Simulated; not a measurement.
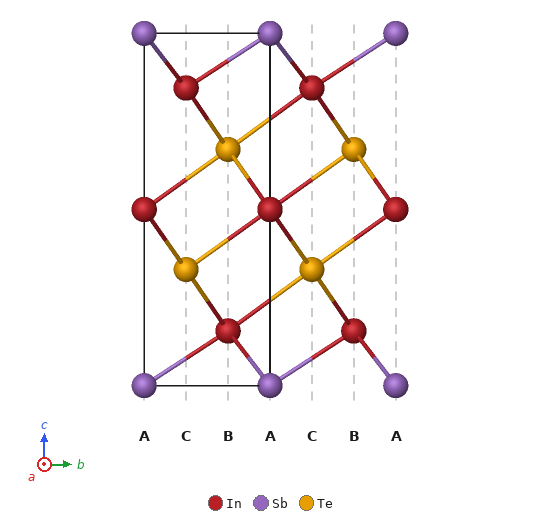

The picture looks along a close-packed row of the hexagonal mesh; c points upwards. The dashed lines mark the three columns A (0, 0), B (1/3, 2/3) and C (2/3, 1/3). The sequence starts with the first layer at or above the cell's origin.

The compound is In3SbTe2, taken as the end point of a relaxation with DFT PBE, scalar-relativistic, plane waves, PAW.

### Read off the stacking sequence over one period.

Sb(A) – In(B) – Te(C) – In(A) – Te(B) – In(C) (six layers in 10.72 Å).

Cost: the PBE cell relaxation behind this (6 atoms in its input) took 2 min of wall time on one thread of Arm Neoverse V2. The host was shared, so the time is rough. The program was a development build.
